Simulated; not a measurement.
Geometry relaxation of BP (part 3 of 3)

Continued. System: BP (slab, 16 atoms in the cell). Method: DFT PBEsol, scalar-relativistic, plane waves, PAW, no spin polarisation; cutoff 420 eV, 4×8×1 k-mesh, Gaussian smearing of 0.05 eV. The structure derives from an entry of the Crystallography Open Database. The input holds or restrains some coordinates. It belongs to a series of runs on one base structure; here: upper atoms moved at random (sigma 0.25 Å), then relaxed.

Geometry of the input (Å; fractional positions):
```
6.3925  0.0000  0.0000
0.0000  3.1962  0.0000
0.0000  0.0000  22.9103
P  0.5000  0.5000  0.3274
P  0.0000  0.5000  0.3274
B  0.2500  0.5000  0.3767
B  0.7500  0.5000  0.3767
P  0.7500  0.0000  0.4260
P  0.2500  0.0000  0.4260
B  0.5091  0.0061  0.4720
B  -0.0055  0.0171  0.4735
P  0.0026  0.5095  0.5244
P  0.5078  0.4890  0.5255
B  0.7581  0.5065  0.5724
B  0.2505  0.4916  0.5718
P  0.2524  -0.0340  0.6294
P  0.7415  0.0082  0.6301
B  0.0162  0.1172  0.6662
B  0.4870  -0.0649  0.6572
```

## Output, continued
```
  k-point 1: bands = ["-15.0093", "-13.9393", "-12.4494", "-12.4439", "-12.2767", "-11.8232", "-10.4581", "-9.8255", "-8.8713", "-8.2803", "-7.3198", "-7.0558", "-6.7210", "-5.3478", "-4.3053", "-4.0934", "-3.9270", "-3.9053", "-3.7970", "-2.9583", "-2.8841", "-2.7711", "-2.4914", "-2.4463", "-2.2202", "-1.9685", "-1.7462", "-1.2092", "-0.3955", "-0.2146", "-0.2095", "0.1332", "1.8059", "1.9442", "2.0853", "2.1810", "2.2252", "2.8452", "3.6623", "3.8146", "4.2583", "4.4051", "4.4315", "4.6262", "4.7498", "5.1421", "5.5712", "5.6123"]
  k-point 2: bands = ["-14.4642", "-13.4363", "-12.0634", "-11.9555", "-11.7663", "-11.3244", "-10.3757", "-9.4058", "-8.4891", "-7.9797", "-7.3593", "-7.0570", "-6.7346", "-6.6988", "-5.5568", "-4.9090", "-4.5393", "-4.3250", "-4.1907", "-3.8606", "-3.5696", "-3.5234", "-3.4350", "-2.9407", "-2.6365", "-2.5690", "-1.5993", "-1.3441", "-0.6297", "-0.4898", "-0.3712", "0.1614", "0.2692", "0.8302", "1.1005", "1.5217", "2.6211", "3.1999", "3.5290", "3.7549", "3.8552", "4.4209", "4.9968", "4.9996", "5.3958", "5.4439", "5.7279", "6.0455"]
  k-point 17: bands = ["-11.9830", "-11.9813", "-11.8043", "-11.8035", "-11.3886", "-11.3882", "-10.1888", "-10.1888", "-7.8950", "-7.8944", "-7.6962", "-7.6953", "-6.2762", "-6.2760", "-5.8355", "-5.8312", "-4.9873", "-4.9857", "-4.6123", "-4.6119", "-4.4498", "-4.4495", "-4.1073", "-4.1069", "-3.3912", "-3.3909", "-2.9893", "-2.9892", "-1.2517", "-1.2516", "-0.5739", "-0.5736", "-0.1962", "-0.1956", "0.6200", "0.6213", "3.4907", "3.4926", "3.6396", "3.6404", "4.4105", "4.4115", "4.5587", "4.5626", "5.7765", "5.7775", "5.8032", "5.8055"]
--- Relaxed structure (5 steps of the walk, 5 accepted, 0 SCFs on fresh bases) ---
  F+E_penalty+E_count = -7138.67233636 eV   max|allowed force component| = 1.343e-2 eV/Å
  atoms:
    - { symbol: P, position: [0.5, 0.49999999999999994, 0.3273636409] }
    - { symbol: P, position: [0.0, 0.49999999999999994, 0.3273636409] }
    - { symbol: B, position: [0.25, 0.49999999999999994, 0.37668831489999993] }
    - { symbol: B, position: [0.75, 0.49999999999999994, 0.37668831489999993] }
    - { symbol: P, position: [0.75, 0.0, 0.42601298889999994] }
    - { symbol: P, position: [0.25, 0.0, 0.42601298889999994] }
    - { symbol: B, position: [0.499998252905498, 6.629776311266763e-5, 0.47510071138727406] }
    - { symbol: B, position: [5.575881656445548e-6, 2.0188654672442123e-5, 0.4751061771636837] }
    - { symbol: P, position: [1.1806301441485892e-5, 0.5000378385228785, 0.5245225592967803] }
    - { symbol: P, position: [0.4999983812747809, 0.5000638817520526, 0.5245132686329477] }
    - { symbol: B, position: [0.7499930253133962, 0.5000630983399884, 0.5731253160955647] }
    - { symbol: B, position: [0.2500185828343528, 0.5000375914456512, 0.5731306522250875] }
    - { symbol: P, position: [0.2501057581678563, 4.5969830851562924e-5, 0.6239763858479556] }
    - { symbol: P, position: [0.7499124163632684, 7.919783113165656e-5, 0.6239630858449637] }
    - { symbol: B, position: [-5.136975079714953e-6, 0.0018403382136610248, 0.6647976239065329] }
    - { symbol: B, position: [0.50002126876859, -0.00156257727253967, 0.6649041243943377] }
```

## Trajectory as extended XYZ (Å, eV, eV/Å), 5 frames, from step=1 to step=5
```
16
Lattice="6.3925 0.0000 0.0000 0.0000 3.1962 0.0000 0.0000 0.0000 22.9103" Properties=species:S:1:pos:R:3:forces:R:3 step=1 energy=-7137.46615
P     3.1962    1.5981    7.5000    0.0053   0.0420  -0.1050
P     0.0000    1.5981    7.5000   -0.0041  -0.0178  -0.1187
B     1.5981    1.5981    8.6300   -0.0181   0.0176   0.0450
B     4.7944    1.5981    8.6300    0.0419   0.0266  -0.0137
P     4.7944    0.0000    9.7601    0.4329   0.0434  -0.9921
P     1.5981    0.0000    9.7601    0.0803   0.1120  -0.1136
B     3.2546    0.0194   10.8141   -1.2424  -0.4863   1.6020
B    -0.0351    0.0547   10.8485    0.8618  -0.4752   0.7305
P     0.0167    1.6284   12.0148   -0.0443   0.1221  -0.4346
P     3.2461    1.5631   12.0384   -0.3774   0.5787  -0.6759
B     4.8459    1.6190   13.1149   -0.5024  -0.0397   1.3739
B     1.6012    1.5714   13.1006    0.3392  -0.2630   0.5969
P     1.6134   -0.1087   14.4204   -4.0494   0.2663  -3.9387
P     4.7397    0.0261   14.4353    2.6001   0.2420  -1.5052
B     0.1038    0.3746   15.2619   -2.5546   0.0335   0.6276
B     3.1132   -0.2076   15.0563    4.4312  -0.2024   2.9216
16
Lattice="6.3925 0.0000 0.0000 0.0000 3.1962 0.0000 0.0000 0.0000 22.9103" Properties=species:S:1:pos:R:3:forces:R:3 step=2 energy=-7138.24372
P     3.1962    1.5981    7.5000    0.0012   0.0177  -0.0862
P     0.0000    1.5981    7.5000   -0.0027  -0.0023  -0.0999
B     1.5981    1.5981    8.6300   -0.0151   0.0011   0.0588
B     4.7944    1.5981    8.6300    0.0259   0.0053   0.0320
P     4.7944    0.0000    9.7601    0.2011   0.0013  -0.4572
P     1.5981    0.0000    9.7601    0.0646   0.0238  -0.0367
B     3.2289    0.0154   10.8498   -0.6512  -0.3426   0.7995
B    -0.0176    0.0044   10.8673    0.4227  -0.2202   0.3245
P     0.0040    1.5878   12.0164    0.0301   0.2024  -0.4574
P     3.2172    1.5833   12.0289   -0.1344   0.3248  -0.4868
B     4.8211    1.5992   13.1112   -0.2105   0.0161   0.7784
B     1.5934    1.5835   13.1034    0.2013  -0.2847   0.5715
P     1.6039   -0.0682   14.3691   -2.2067   0.2900  -2.2469
P     4.8070    0.0059   14.3511    1.5083   0.1131  -0.8667
B     0.0622    0.3120   15.2817   -1.2331  -0.0766   0.3555
B     3.1727   -0.1334   15.0362    1.9984  -0.0692   1.8164
16
Lattice="6.3925 0.0000 0.0000 0.0000 3.1962 0.0000 0.0000 0.0000 22.9103" Properties=species:S:1:pos:R:3:forces:R:3 step=3 energy=-7138.65337
P     3.1962    1.5981    7.5000    0.0013   0.0065  -0.0650
P     0.0000    1.5981    7.5000   -0.0016   0.0012  -0.0663
B     1.5981    1.5981    8.6300   -0.0031  -0.0029   0.0505
B     4.7944    1.5981    8.6300    0.0076  -0.0029   0.0430
P     4.7944    0.0000    9.7601    0.0475   0.0069  -0.1072
P     1.5981    0.0000    9.7601    0.0134   0.0037  -0.0101
B     3.2037    0.0027   10.8752   -0.1164  -0.0740   0.1789
B    -0.0034    0.0011   10.8799    0.0714  -0.0426   0.0971
P     0.0004    1.5973   12.0168    0.0228   0.0243  -0.1173
P     3.2038    1.5951   12.0162   -0.0465   0.0732  -0.1170
B     4.8002    1.5935   13.1298   -0.0315  -0.0021   0.1146
B     1.6002    1.5989   13.1210    0.0259  -0.0529   0.1042
P     1.6047   -0.0053   14.2942   -0.4558   0.0820  -0.1020
P     4.7932   -0.0079   14.3008    0.2601   0.0622   0.2276
B     0.0130    0.1435   15.2629   -0.2289  -0.0884  -0.3025
B     3.1824   -0.0566   15.2206    0.4338   0.0054   0.0676
16
Lattice="6.3925 0.0000 0.0000 0.0000 3.1962 0.0000 0.0000 0.0000 22.9103" Properties=species:S:1:pos:R:3:forces:R:3 step=4 energy=-7138.67198
P     3.1962    1.5981    7.5000    0.0002   0.0012  -0.0694
P     0.0000    1.5981    7.5000   -0.0001   0.0000  -0.0694
B     1.5981    1.5981    8.6300   -0.0002  -0.0003   0.0591
B     4.7944    1.5981    8.6300    0.0003  -0.0003   0.0588
P     4.7944    0.0000    9.7601   -0.0002   0.0033   0.0061
P     1.5981    0.0000    9.7601    0.0014   0.0032   0.0055
B     3.1962    0.0008   10.8848    0.0016   0.0004  -0.0096
B     0.0001    0.0002   10.8846   -0.0009   0.0005  -0.0088
P     0.0002    1.5987   12.0154    0.0013   0.0013   0.0420
P     3.1965    1.5991   12.0156   -0.0019   0.0002   0.0409
B     4.7947    1.5998   13.1315   -0.0006  -0.0001   0.0038
B     1.5983    1.5999   13.1316    0.0000  -0.0008   0.0042
P     1.5982    0.0019   14.3005    0.0017  -0.0023  -0.0437
P     4.7950    0.0017   14.3000   -0.0012  -0.0023  -0.0450
B     0.0002    0.0305   15.2355    0.0024  -0.0100   0.0135
B     3.1969   -0.0187   15.2348   -0.0038   0.0059   0.0120
16
Lattice="6.3925 0.0000 0.0000 0.0000 3.1962 0.0000 0.0000 0.0000 22.9103" Properties=species:S:1:pos:R:3:forces:R:3 step=5 energy=-7138.67234
P     3.1962    1.5981    7.5000    0.0000   0.0002  -0.0689
P     0.0000    1.5981    7.5000    0.0000  -0.0001  -0.0685
B     1.5981    1.5981    8.6300    0.0002   0.0000   0.0583
B     4.7944    1.5981    8.6300   -0.0002   0.0000   0.0583
P     4.7944    0.0000    9.7601    0.0011   0.0006   0.0104
P     1.5981    0.0000    9.7601   -0.0007   0.0006   0.0098
B     3.1962    0.0002   10.8847    0.0001  -0.0004  -0.0001
B     0.0000    0.0001   10.8848   -0.0003  -0.0001  -0.0003
P     0.0001    1.5982   12.0170   -0.0004  -0.0003  -0.0134
P     3.1962    1.5983   12.0168    0.0004  -0.0003  -0.0133
B     4.7943    1.5983   13.1305   -0.0005   0.0005  -0.0025
B     1.5982    1.5982   13.1306    0.0005   0.0005  -0.0015
P     1.5988    0.0001   14.2955   -0.0024  -0.0003   0.0098
P     4.7938    0.0003   14.2952    0.0019  -0.0007   0.0116
B     0.0000    0.0059   15.2307    0.0004  -0.0021   0.0058
B     3.1964   -0.0050   15.2332    0.0000   0.0018   0.0046
```

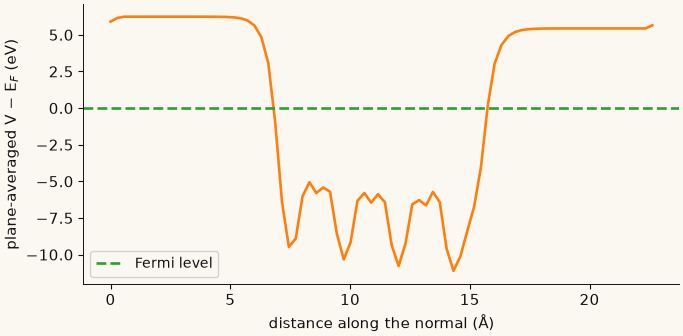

Fig. 1: Plane average of the electrostatic potential energy of an electron across the cell, from the Fermi level. The vacuum level lies 5.44 eV above the Fermi level on the upper side and 6.24 eV on the lower.

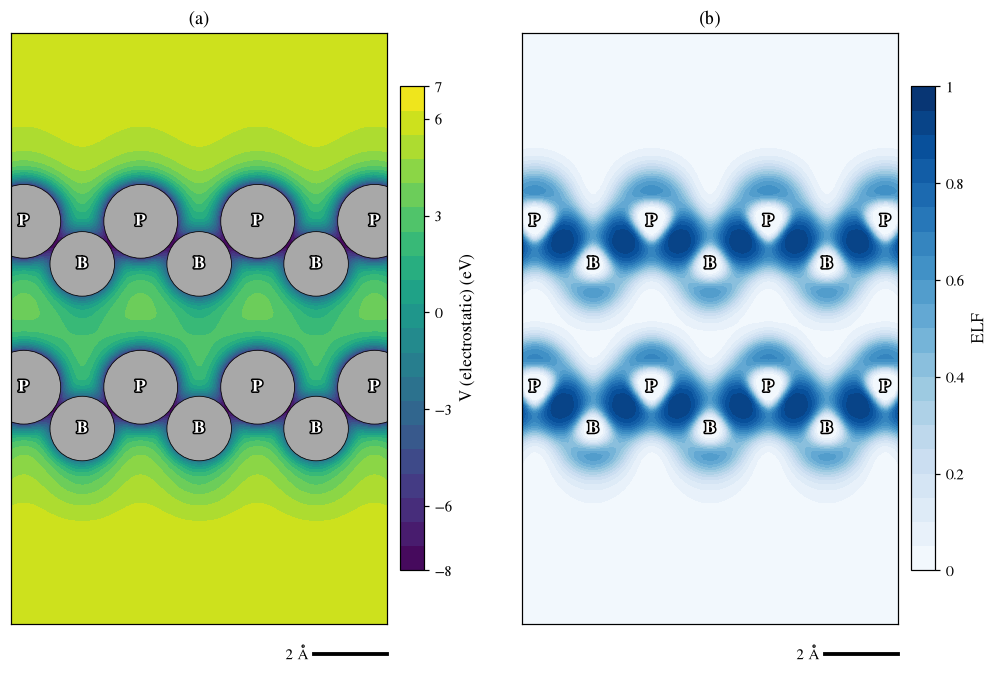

Fig. 2: (a) electrostatic potential energy of an electron; (b) electron localisation function on the (100) plane of the calculation cell, a cut from vacuum to vacuum. Grey discs, where drawn, cover atomic cores. The section cuts through B and P sites. In a PAW calculation such maps are meaningful between the atoms, not at the nuclei.

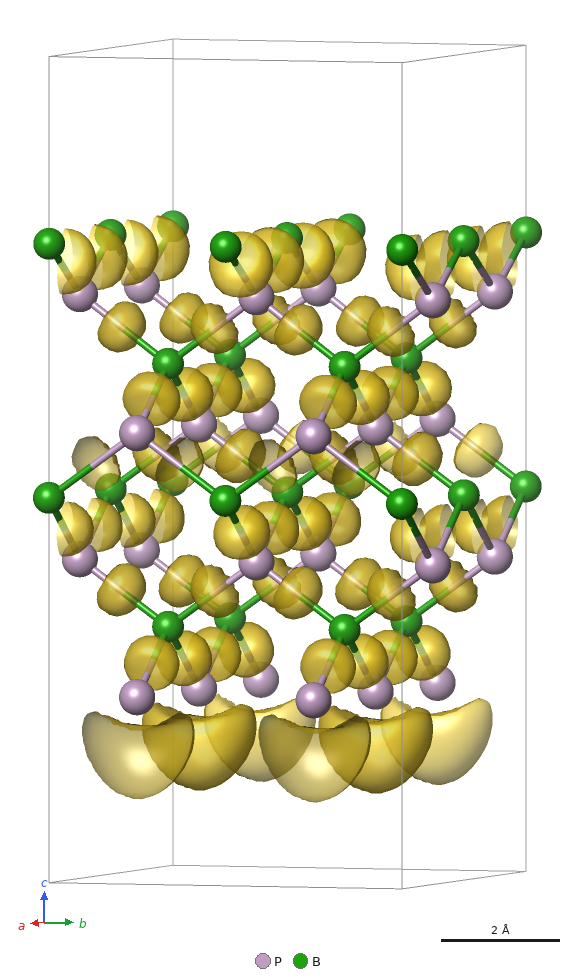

Fig. 3: Isosurface of the electron localisation function at 0.85 (yellow), seen at an oblique angle. Core shells and regions of very low density are left out. Sticks mark near contacts.

Run time: the PBEsol relaxation behind this (16 atoms in its input) took 68 s of wall time on 2 threads of Intel Xeon 6975P-C (Granite Rapids), with a peak memory of 0.88 GiB. Command: `dft run input.yaml --threads 2 --pin off --max-ram 5120MiB --backend cpu --events-out ev --progress --plain --runs-dir out`. The host was shared, and the program was a development build.
